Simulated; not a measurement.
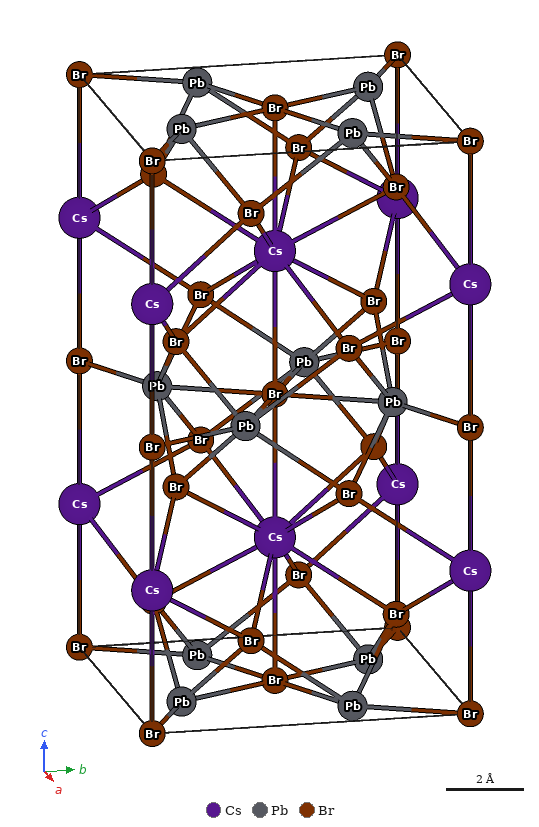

The crystal in a ball-and-stick representation, seen slightly off an axis. One conventional unit cell is framed, with atoms on its boundary repeated.

CsPb$_{2}$Br$_{5}$, space group I4/mcm (No. 140), a = 8.528 Å, b = 8.528 Å, c = 15.548 Å, α = 90.00°, β = 90.00°, γ = 90.00°. The structure was taken from a structure listed in the Materials Project. Earlier steps of the study may have refined or changed the cell and positions. It was run through an electronic-structure code as a DFT input.

This one geometry was computed with an electronic-structure code (DFT, plane waves, PAW) at five levels of theory: r2SCAN, HSE06, PBE, PBE with spin-orbit coupling and PBE0. It was relaxed beforehand with r2SCAN.

How does the band gap change with the level of theory?

Answer. PBE with spin-orbit coupling: a gap of 2.50 eV, indirect; PBE: a gap of 3.05 eV, indirect; r2SCAN: a gap of 3.45 eV, indirect; HSE06: a gap of 3.91 eV, indirect; PBE0: a gap of 4.59 eV, indirect.

Collect the results in a table.

Answer.
| level | cutoff (eV) | k-mesh of the run's cell | gap (eV) | pressure (GPa) |
| --- | --- | --- | --- | --- |
| r2SCAN | 500 | 4×4×4 | 3.45 | 0.0 |
| HSE06 | 420 | 4×4×4 | 3.91 | 0.2 |
| PBE | 420 | 4×4×4 | 3.05 | 0.8 |
| PBE with spin-orbit coupling | 420 | 4×4×4 | 2.50 | 0.8 |
| PBE0 | 420 | 4×4×4 | 4.59 | 0.1 |

Gaps are taken on the k-mesh, the band path or extra points of each run.

Run times: 5 timed runs behind this (inputs of 16 atoms) needed 8.6 s to 8.1 min of wall time each (median 26 s), on one NVIDIA H100 GPU, with 2 threads of AMD EPYC 7R13 (Zen 3). Among them: PBE band structure, 8.6 s; r2SCAN single point, 11 s; HSE06 single point, 7 min; PBE0 single point, 8.1 min. This isn't a like-for-like benchmark. The hosts were shared, and the program was a development build.
